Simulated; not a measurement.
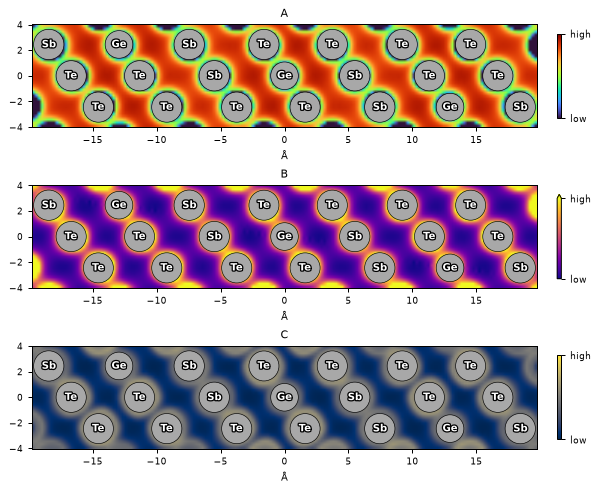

GeSb₂Te₄: 3 fields on the (110) plane of the conventional cell, with unlabelled colour scales. Grey discs cover the atomic cores.

Space group R-3m; a cell that goes back to a database of computed crystals (as listed there, or changed since), not necessarily the ambient phase.

These are results of DFT PBEsol, scalar-relativistic, plane waves, PAW, not measurements.

Q: The panels show electron localisation function, electrostatic potential energy of an electron and valence pseudo-density in some order. Assign them.

A: Panel A: electrostatic potential energy of an electron (low next to the atoms, rising into the space between them). Panel B: valence pseudo-density. Panel C: electron localisation function. From the grid: Ge–Te (2.93 Å): ρ at the midpoint is about 0.29 e/Å³; the ELF peaks at about 0.65 in the valence shell of Te, 1.3 Å from its nucleus, and is about 0.60 at the midpoint. Sb–Te (3.01 Å): the density is about 0.3 e/Å³ at the midpoint; the ELF peaks at about 0.65 between the atoms.

Time and hardware: the PBEsol single point behind this (7 atoms in its input) took 87 s of wall time on 2 threads of Arm Neoverse V2, with a peak memory of 1.6 GiB. Launch command: `dft run input.yaml --threads 2 --pin off --max-ram 5120MiB --backend cpu --events-out ev --progress --plain --runs-dir out`. The host was shared, and the program was a development build.
